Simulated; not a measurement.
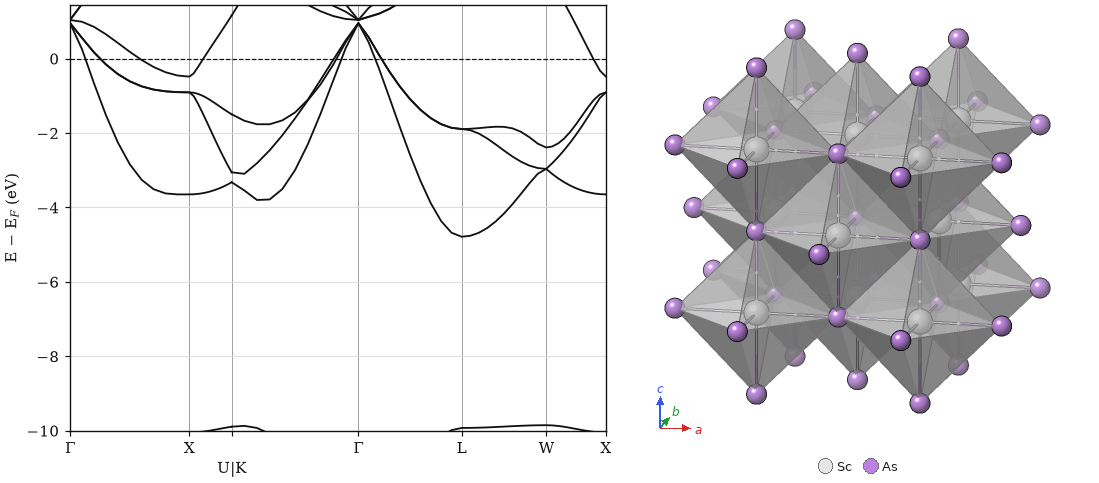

Band structure, beside the structure. Energies are counted from the Fermi level.

The input:

```
crystal:
  lattice:
    - [0.0, 2.7371058969, 2.7371058969]
    - [2.7371058969, 0.0, 2.7371058969]
    - [2.7371058969, 2.7371058969, 0.0]
  atoms:
    - { symbol: Sc, position: [0.0, 0.0, 0.0] }
    - { symbol: As, position: [0.5, 0.5, 0.5] }
kpoints:
  mp_grid: { grid: [8, 8, 8] }
  band_path:
    path:
      - [[0.0, 0.0, 0.0], [0.5, 4.836397207736e-17, 0.5], [0.625, 0.25, 0.625]]
      - [[0.375, 0.375, 0.75], [0.0, 0.0, 0.0], [0.5, 0.5, 0.5], [0.5, 0.25, 0.75], [0.5, 4.836397207736e-17, 0.5]]
    npoints: 10
hamiltonian:
  xc: pbe
scf:
  occupations: { method: fermi_dirac, width: 0.02 }
  n_extra_bands: 4
output:
  forces: true
  stress: true
  eigenvalues: true
```

Command:
```bash
dft run input.yaml --threads 2 --pin off --max-ram 2211MiB --backend cpu --events-out ev --progress --plain --runs-dir out
```

> Is there a gap at the Fermi level?

A metal: 4 bands cross the Fermi level along this path.

> On which lines of the path do bands cross the Fermi level?

Bands cross the Fermi level on Γ–X, X–U, K–Γ, Γ–L and W–X, and not on L–W.

The PBE band structure behind this (2 atoms in its input) needed 1.6 s on 2 threads of Arm Neoverse V2. The host was shared with other jobs. The program was a development build.
